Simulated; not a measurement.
The coordinates of a crystal:

```cif
data_structure
_symmetry_space_group_name_H-M 'P 63 m c'
_symmetry_Int_Tables_number 186
_cell_length_a 3.9353
_cell_length_b 3.9353
_cell_length_c 19.4721
_cell_angle_alpha 90.000
_cell_angle_beta 90.000
_cell_angle_gamma 120.000
_cell_volume 261.16
loop_
_atom_site_label
_atom_site_type_symbol
_atom_site_symmetry_multiplicity
_atom_site_Wyckoff_symbol
_atom_site_fract_x
_atom_site_fract_y
_atom_site_fract_z
_atom_site_occupancy
Ga1 Ga 2 b 0.33333 0.66667 0.33661 1
Ga2 Ga 2 b 0.66667 0.33333 0.16673 1
As1 As 2 b 0.33333 0.66667 0.12304 1
As2 As 2 b 0.66667 0.33333 0.29263 1
Ga3 Ga 2 b 0.66667 0.33333 0.49679 1
P1 P 2 b 0.33333 0.66667 0.45821 1
```

What crystal do these data define?

It has the composition Ga$_{3}$As$_{2}$P. Space group: P6_3mc (No. 186). Lattice: primitive hexagonal. Atoms per cell: 12 (6 Ga, 4 As, 2 P). Each As atom has four Ga in a tetrahedral arrangement at 2.43 to 2.46 Å around it. Each P is bonded to four Ga in a tetrahedral arrangement at 2.37 to 2.39 Å. Ga takes three kinds of site: 2b with three As and one P in a tetrahedral arrangement (2.43 Å to As, 2.37 Å to P); 2b with four As in a tetrahedral arrangement at 2.43 to 2.45 Å; 2b with three P and one As in a tetrahedral arrangement (2.39 Å to P, 2.46 Å to As). The bonds build a three-dimensional framework.

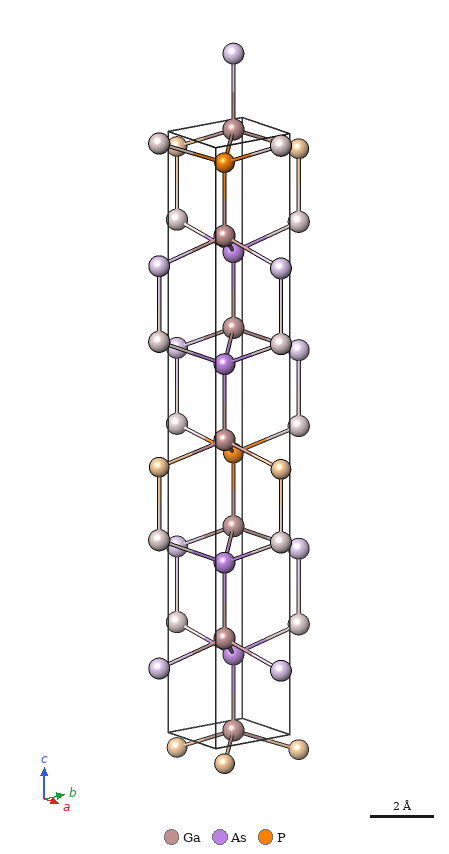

This ball-and-stick model is shown slightly off an axis. Atoms at the boundary of the conventional unit cell (the box) are drawn once for each face, edge or corner they touch. Outside the box, the atoms bonded to those within are drawn, in fainter colours.

The cell started as a structure based on an entry of the Materials Project. The final geometry of a relaxation with DFT PBEsol, scalar-relativistic, plane waves, PAW is shown.

The PBEsol cell relaxation behind this (12 atoms in its input) took 3.9 min of wall time on 2 threads of Arm Neoverse V2, with a peak memory of 0.98 GiB. Launch command: `dft run input.yaml --threads 2 --pin off --max-ram 5120MiB --backend cpu --events-out ev --progress --plain --runs-dir out`. The host was shared with other jobs. The program was a development build.
